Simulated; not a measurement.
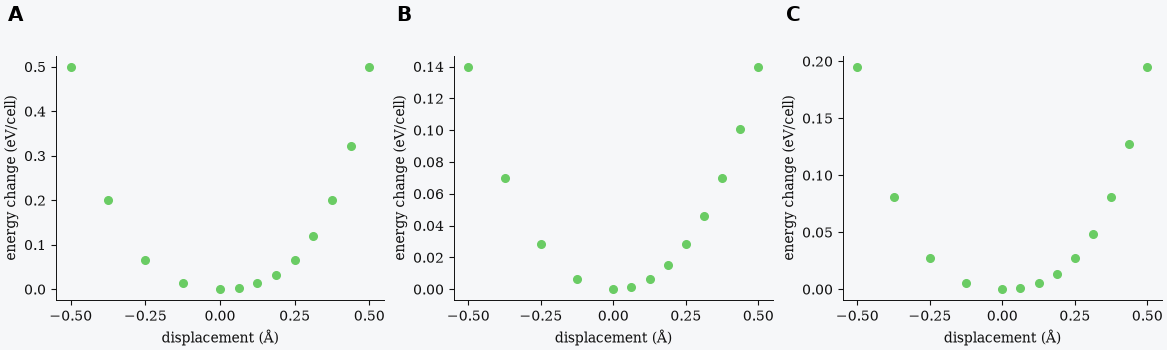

Each panel shows the energy change against displacement for one of these solids: CsCl, Pm-3m (No. 221), 35.0 Å³/atom, moved element Cl, direction [0.57735, 0.57735, 0.57735]; LiCl, Fm-3m (No. 225), 16.9 Å³/atom, moved element Li, direction [0.0, 1.0, 0.0]; LiF, Fm-3m (No. 225), 8.2 Å³/atom, moved element Li, direction [0.0, 0.0, -1.0].

Computed with an electronic-structure code: all atoms of one element of a crystal moved along a line, all else fixed, by plane-wave density functional theory with PAW datasets, free energies less that of the undisturbed cell, pressure positive in compression; scalar-relativistic. Level: PBE, no spin polarisation.

### Match the panels to the solids.

A is LiF (energy change from 0.0000 eV/cell to 0.4994 eV/cell); B is CsCl (energy change from 0.0000 eV/cell to 0.1397 eV/cell); C is LiCl (energy change from 0.0000 eV/cell to 0.1949 eV/cell).

For CsCl, limits of the calculation: reference crystal is not relaxed.

For LiCl, limits of the calculation: reference crystal is not relaxed.

For LiF, limits of the calculation: reference crystal is not relaxed.

Run times: 27 of the runs behind this (PBE single point; inputs of 2 atoms) took 0.7 to 4.2 s of wall time each (median 1.7 s), on one thread of Arm Neoverse V1 or Arm Neoverse V2. The hosts were shared with other jobs. The program was a development build.
